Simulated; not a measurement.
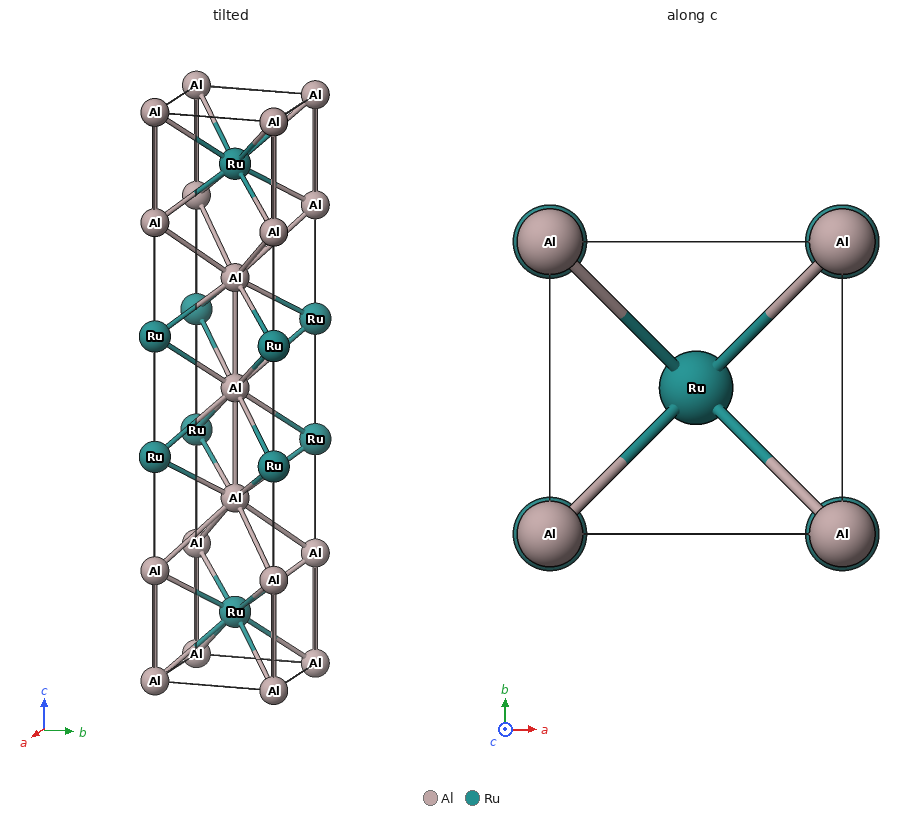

A ball-and-stick rendering, viewed slightly off an axis and along the c axis. Thin lines show the conventional unit cell, with boundary atoms drawn in all their periodic places.

Al3Ru2, space group I4/mmm (No. 139), a = 3.08 Å, b = 3.08 Å, c = 14.27 Å, α = 90.00°, β = 90.00°, γ = 90.00°.

Method used: DFT r2SCAN, scalar-relativistic, plane waves, PAW. It ran with wavefunction cutoff 500 eV, k-points about 0.18 Å⁻¹ apart, Gaussian smearing of 0.15 eV, no spin polarisation.

### Is it conducting or gapped at this level?

A metal: bands cross the Fermi level.

### What is the pressure at this volume?

The computed pressure is 0.0 GPa, close to zero.

The structure comes from a structure listed in the Materials Project. Earlier steps of the study, as a rule a relaxation of our own, may have changed the cell and positions, so they can lie some per cent off the listed ones. It was run through an electronic-structure code as a DFT input.

Run time: the r2SCAN single point behind this (5 atoms in its input) needed 65 s of wall time on 2 threads of Arm Neoverse V1, with a peak memory of 0.97 GiB. The host was shared, so the time is rough. The program was a development build.
